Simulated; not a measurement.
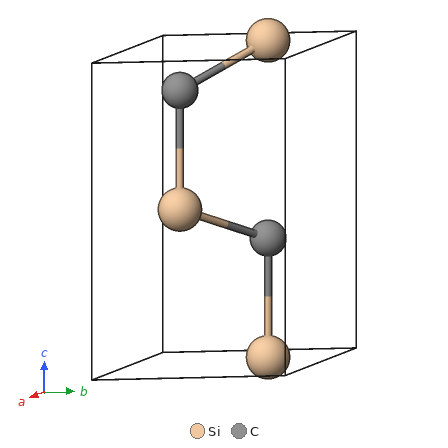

System: SiC, space group P6_3mc (No. 186). The picture shows the cell.

Input file:
```
crystal:
  lattice:
    - [2.9525984955, 0.0, 0.0]
    - [-1.4762992477, 2.5570253042, 0.0]
    - [0.0, 0.0, 4.8394101435]
  atoms:
    - { symbol: Si, position: [0.3333333333, 0.6666666667, 0.0045879413] }
    - { symbol: Si, position: [0.6666666667, 0.3333333333, 0.5045879413] }
    - { symbol: C, position: [0.3333333333, 0.6666666667, 0.3804120587] }
    - { symbol: C, position: [0.6666666667, 0.3333333333, 0.8804120587] }
basis:
  ecutwfc: 420
kpoints:
  mp_grid: { grid: [12, 12, 6] }
hamiltonian:
  xc: pbesol
scf:
  occupations: { method: fixed }
output:
  forces: true
  stress: true
  eigenvalues: true
  polarization: {}
elastic:
  mode: relaxed_ion
  stencil: two_point
```

Run as:
```bash
dft run input.yaml --threads 1 --pin off --max-ram 3072MiB --backend cpu --events-out ev --progress --plain --runs-dir out
```

How it was computed, with an electronic-structure code: proper piezoelectric stress tensor of an insulator from Berry phases at small strains, Voigt columns xx yy zz yz xz xy, Cartesian axes of the cell vectors; plane waves with PAW datasets, Γ-centred k mesh. Level: PBEsol, no spin polarisation.

```tsv
setting	value
wave cutoff	420 eV
k mesh	12×12×6
occupations	fixed
pressure	35 GPa
ions	relaxed
strain amplitude	0.002
```

What does the calculation give for the piezoelectric tensor e in Voigt notation?

The largest component is e33 = 1.39 C/m². Five components exceed 1 % of the largest: e15 = −0.36, e24 = −0.36, e31 = −0.63, e32 = −0.63, e33 = 1.39 C/m².

```json
{"": "x", "xx": "0.00", "yy": "0.00", "zz": "0.00", "yz": "0.00", "xz": "-0.36", "xy": "0.00"}
{"": "y", "xx": "0.00", "yy": "0.00", "zz": "0.00", "yz": "-0.36", "xz": "0.00", "xy": "0.00"}
{"": "z", "xx": "-0.63", "yy": "-0.63", "zz": "1.39", "yz": "0.00", "xz": "0.00", "xy": "0.00"}
```

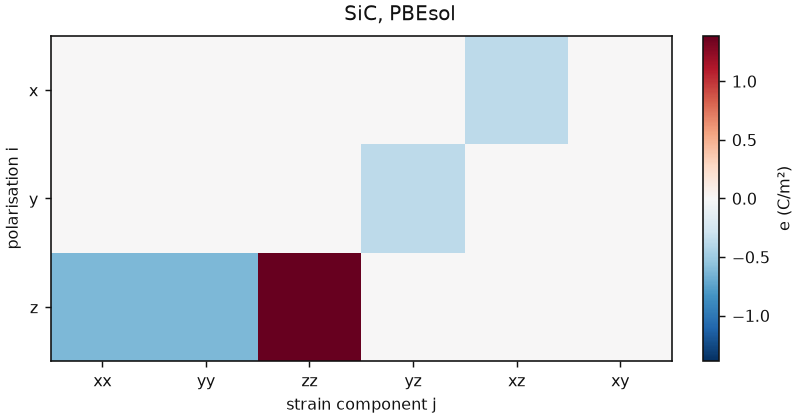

Timing: the PBEsol elastic-constant run behind this (4 atoms in its input) took 2.2 min of wall time on one thread of Intel Xeon 6975P-C (Granite Rapids), with a peak memory of 0.51 GiB. The host was shared with other jobs. The program was a development build.
